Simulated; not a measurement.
Structure data:

```yaml
crystal:
  lattice:
    - [3.10692, -3.10692, 0.00000]
    - [3.10692, 0.00000, -3.10692]
    - [8.81192, 8.81192, 8.81192]
  atoms:
    - { symbol: Ga, position: [0.00000, 0.00000, 0.70567] }
    - { symbol: Ga, position: [0.33333, 0.33333, 0.47062] }
    - { symbol: Ga, position: [0.66667, 0.66667, 0.23556] }
    - { symbol: Sb, position: [0.66667, 0.66667, 0.76444] }
    - { symbol: Sb, position: [0.00000, 0.00000, 0.52938] }
    - { symbol: Sb, position: [0.33333, 0.33333, 0.29433] }
```

**Say what kind of structure these coordinates give.**

Chemical formula GaSb. The cell has 6 atoms, namely 3 Ga, 3 Sb. Ga takes three kinds of site: one a cell with four Sb in a tetrahedral arrangement at 2.69 Å; one a cell with four Sb in a tetrahedral arrangement at 2.69 Å; one a cell with three Sb in a trigonal pyramidal arrangement at 2.69 Å. Sb takes three kinds of site: one a cell with three Ga in a trigonal pyramidal arrangement at 2.69 Å; one a cell with four Ga in a tetrahedral arrangement at 2.69 Å; one a cell with four Ga in a tetrahedral arrangement at 2.69 Å. The contacts within bonding distance build GaSb layers parallel to (001).

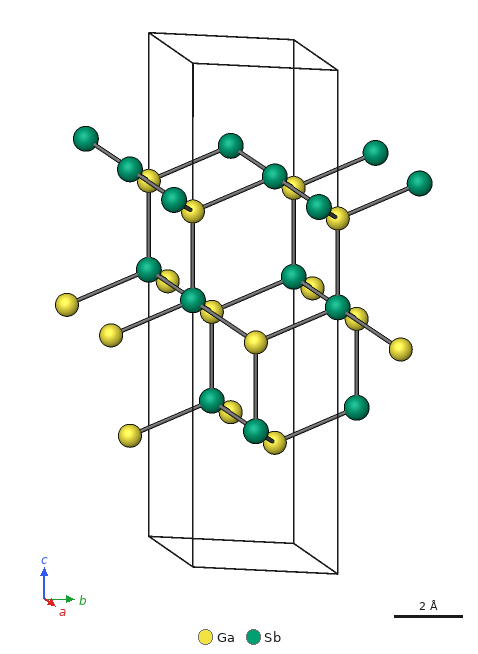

Crystal structure, ball-and-stick style, seen slightly off an axis. One simulation cell is framed, with atoms on its boundary repeated. Bonded neighbours in the next cells are drawn too.

The structure was taken from a structure as deposited in the Crystallography Open Database. The crystal was then opened or pressed together across a cut. It was run through an electronic-structure code as a DFT input.

Time and hardware: the PBE single point behind this (6 atoms in its input) took 70 s on 2 threads of Intel Xeon Platinum 8488C (Sapphire Rapids), with a peak memory of 1.5 GiB. Launch command: `dft run input.yaml --threads 2 --pin off --max-ram 5120MiB --backend cpu --events-out ev --progress --plain --runs-dir out`. The host was shared, and the program was a development build.
